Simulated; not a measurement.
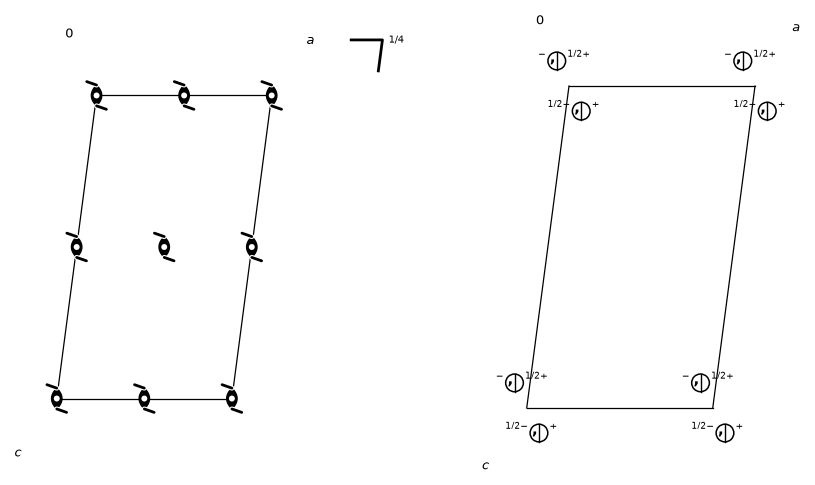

Symmetry elements (left) and general positions (right) of a space group, projected down b, computed from the operations of a computed or model structure of composition ZrSe3.

Symbols follow the International Tables: origin at the upper left, the third axis towards the viewer; heavy, dashed, dotted, dash-dotted and dash-dot-dot lines are mirror, in-plane glide, out-of-plane glide, diagonal (n; with arrows d) and double (e) glide planes seen edge on; arrows at the rim are 2 (full head) and 2₁ (half head) axes in the plane; the corner sign is a plane parallel to the page; fractions are heights. Handed screw axes carry their printed symbol instead of tails.

A circle is a general position, a comma marks the mirror image, + and − with a fraction give the height (along the projection axis: ½+ is ½ plus the coordinate, − is its negative), and a split circle stands for two positions above each other.

Q: Which space group is it?

A: No. 11, P2₁/m; primitive monoclinic, point group 2/m, 4 general positions a cell.

Q: List the elements shown.

A: 2₁ axes along b at (0, 0), (0, 1/2), (1/2, 0), (1/2, 1/2); inversion centres at (0, 0), (0, 1/2), (1/2, 0), (1/2, 1/2); a mirror plane normal to b at height 1/4. Heights repeat every half period; positions are (c, a) fractions, modulo 1.

Q: Write the general positions (in any order).

A: x, y, z; −x, −y, −z; −x, y+1/2, −z; x, −y+1/2, z

The PBE+D3(BJ) relaxation behind this (8 atoms in its input) needed 3.8 min (wall time) on 2 threads of Arm Neoverse V1, with a peak memory of 1.2 GiB. Command: `dft run input.yaml --threads 2 --pin off --max-ram 5120MiB --backend cpu --events-out ev --progress --plain --runs-dir out`. The host was shared, so the time is rough. The program was a development build.
